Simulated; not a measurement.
Input of the run:

```yaml
crystal:
  lattice:
    - [4.9149661767, 0.0, 0.0]
    - [-2.4574830884, 4.2564855678, 0.0]
    - [0.0, 0.0, 5.43130114]
  atoms:
    - { symbol: Si, position: [0.46891141, 0.0, 0.3333333333] }
    - { symbol: Si, position: [0.0, 0.46891141, 0.6666666667] }
    - { symbol: Si, position: [0.53108859, 0.53108859, 0.0] }
    - { symbol: O, position: [0.85582882, 0.58660571, 0.8817756867] }
    - { symbol: O, position: [0.73077689, 0.14417118, 0.5484423533] }
    - { symbol: O, position: [0.41339429, 0.26922311, 0.21510902] }
    - { symbol: O, position: [0.14417118, 0.73077689, 0.4515576467] }
    - { symbol: O, position: [0.58660571, 0.85582882, 0.1182243133] }
    - { symbol: O, position: [0.26922311, 0.41339429, 0.78489098] }
hamiltonian:
  xc: pbe
  pseudopotentials: { kind: paw }
kpoints:
  mp_grid: { grid: [6, 6, 5] }
  band_path:
    path:
      - [[0.0, 0.0, 0.0], [0.5, 0.0, 0.0], [0.3333333333, 0.3333333333, 0.0], [0.0, 0.0, 0.0], [0.0, 0.0, 0.5], [0.5, 0.0, 0.5], [0.3333333333, 0.3333333333, 0.5], [0.0, 0.0, 0.5]]
      - [[0.5, 0.0, 0.5], [0.5, 0.0, 0.0]]
      - [[0.3333333333, 0.3333333333, 0.0], [0.3333333333, 0.3333333333, 0.5]]
    npoints: 10
scf:
  occupations: { method: fermi_dirac, width: 0.05 }
  n_extra_bands: 22
output:
  forces: true
  stress: true
  eigenvalues: true
  fatbands: false
  write_density: true
  write_potential: true
  elf: true
  volumetric_format: npy
```

System: SiO₂, space group P3_121 (No. 152), 9 atoms in the cell.

Computed with an electronic-structure code: PBE, built-in PAW, no spin polarisation, no spin-orbit coupling, 6×6×5 k mesh, 420 eV cutoff, Fermi-Dirac smearing of 0.05 eV.

Predict the main features of the band structure and density of states. The path is Γ–M–K–Γ–A–L–H–A|L–M|K–H.

An insulator. The gap along this path is 5.95 eV and indirect, from the valence-band top at K to the conduction-band bottom at Γ; the smallest direct gap is 6.23 eV, between Γ and A. At M the top valence band lies only 0.04 eV lower. The top valence level at K is a single band, not degenerate (spin aside). The top valence band spans 0.6 eV and the lowest conduction band 3.0 eV. The direct gaps are 9.00 eV at L, 9.47 eV at H and 7.98 eV at A.

LDA, GGA and most meta-GGA functionals understate gaps. The cell is at 6 GPa in this functional.

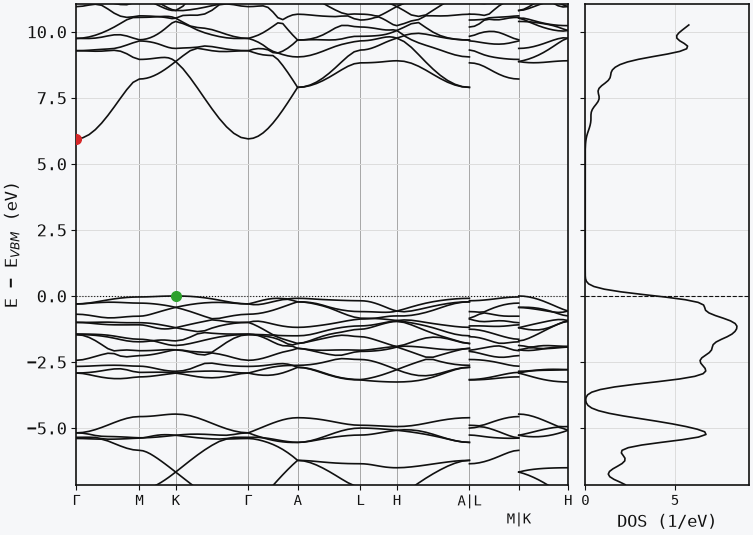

Band structure and density of states. Energies are counted from the top of the valence band. The DOS curve is built from the levels of the k mesh with Gaussians 0.55 eV wide, which also blur the band edges; ripples of that width can come from the mesh.

The PBE band structure behind this (9 atoms in its input) needed 37 s of wall time on 4 threads of Intel Xeon at 2.5 GHz (Skylake/Cascade Lake), with a peak memory of 0.61 GiB. The command was `dft run input.yaml --threads 4 --pin off --max-ram 11264MiB --backend cpu --events-out ev --progress --plain --runs-dir out`. The host was shared, and the program was a development build.
